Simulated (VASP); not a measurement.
```
Cl In O
1.0
     3.54801    0.00000    0.00000
     0.00000    4.10001    0.00000
     0.00000    0.00000   29.00214
Cl In O
4 4 4
Cartesian
  0.0000 2.0500 7.5000
  1.7740 0.0000 13.0965
  0.0000 2.0500 15.9056
  1.7740 0.0000 21.5022
  1.7740 2.0500 9.3021
  0.0000 0.0000 11.2943
  1.7740 2.0500 17.7078
  0.0000 0.0000 19.7000
  1.7740 0.0000 9.9240
  0.0000 2.0500 10.6725
  1.7740 0.0000 18.3296
  0.0000 2.0500 19.0782
```

The calculation used VASP 6.6.1, Kohn-Sham DFT of a periodic cell, PBE, VASP PAW PBE potentials, recommended.

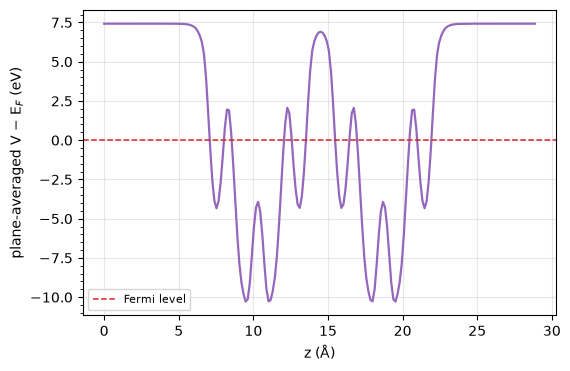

InClO (slab). Plane average of the electrostatic potential (local pseudopotential plus Hartree) felt by an electron across the slab.

Core electrons are frozen (PAW), and the valence fields are smoothed inside the atomic spheres.

How far above the Fermi level of the calculation is the vacuum level?

7.4 eV. The slab has a gap, so where the Fermi level lies in it, or at its edge, is a convention, and this isn't a work function in the metallic sense.

How thick is the slab, and how wide the vacuum?

The outermost nuclei are 14.0 Å apart, in 12 atomic planes; the rest of the cell's height, 15.0 Å, is vacuum.

Run time: the VASP run behind this took 11 min of wall time on one MPI rank of Intel Xeon 6975P-C (Granite Rapids). The command was `mpirun -np 1 vasp_std > vasp.out`. The host was shared with other jobs.
